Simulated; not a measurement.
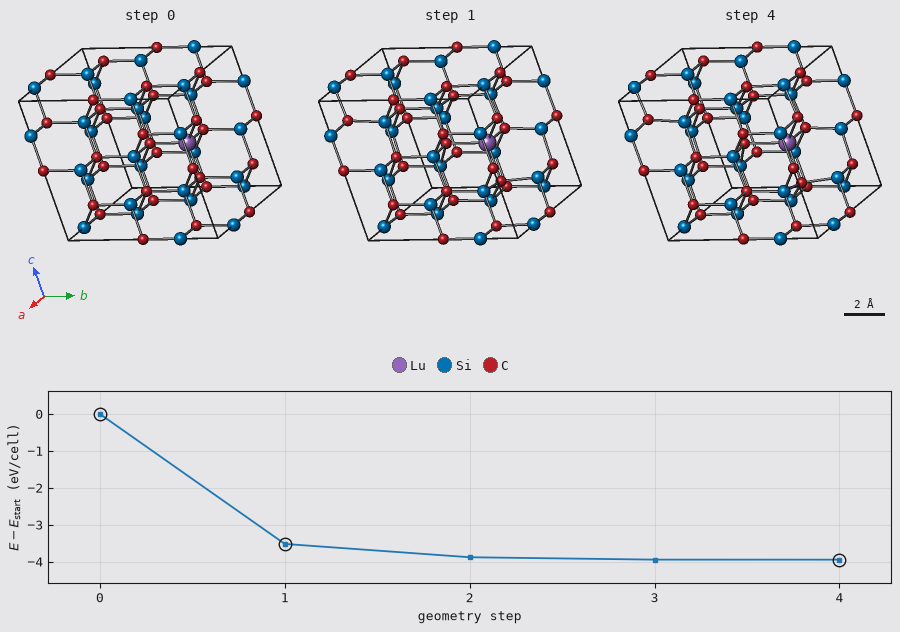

Frames of a relaxation of a defect cell of composition LuSi₁₅C₁₆, marked on the history of the run. A ball-and-stick model of the cell of the calculation (origin shifted), seen from a free direction.

All numbers below come from DFT PBE, scalar-relativistic, plane waves, PAW. Settings: plane-wave cutoff 420 eV; k-point mesh 2 × 2 × 2; occupations gaussian; smearing width 0.02 eV; mesh shifted by (0.5, 0.5, 0.5); collinear spin; atoms relaxed in a fixed cell; force threshold 0.03 eV/Å; at most 40 steps.

**Describe the path.**

The largest moves, 0.28 Å, are those of C atoms. By element the largest moves are C 0.28 Å, Si 0.04 Å. Lu stays in place. The lattice vectors keep their values. Near-neighbour distances that change, for instance: C–Lu 1.896 → 2.176 Å, C–Si 1.896 → 1.842 Å, C–Si 1.896 → 1.873 Å, C–Si 1.896 → 1.902 Å. Among the angles between lasting bonds that change: Lu–C–Si 109.5° → 102.3°, C–Si–C 109.5° → 102.4°, Si–C–Si 109.5° → 115.6°. The energy falls by 3.944 eV per cell of the calculation in 4 geometry steps. Largest force component: 4.6 eV/Å at the start, 0.0024 eV/Å at the end. From step 0 to 1: C atoms move most (0.19 Å), energy −3.518 eV per cell of the calculation. From step 1 to 4: C atoms move most (0.09 Å), energy −0.426 eV per cell of the calculation.

```tsv
step	E − E(0), meV/atom	largest force component, eV/Å
0	0.00	4.5726
1	-109.94	1.2580
2	-121.21	0.4735
3	-123.23	0.0316
4	-123.26	0.0024
```

Limits of the set-up: the k-point mesh is coarse for a cell with partly filled bands; the periodic images lie only 7.6 Å apart, so the values are limited by the cell's size.

The PBE relaxation behind this (32 atoms in its input) needed 22 s of wall time on 8 threads of Arm Neoverse V1, with a peak memory of 0.95 GiB. Command: `dft run input.yaml --threads 8 --pin off --max-ram 16384MiB --backend cpu --events-out ev --progress --plain --runs-dir out`. The host was shared, and the program was a development build.
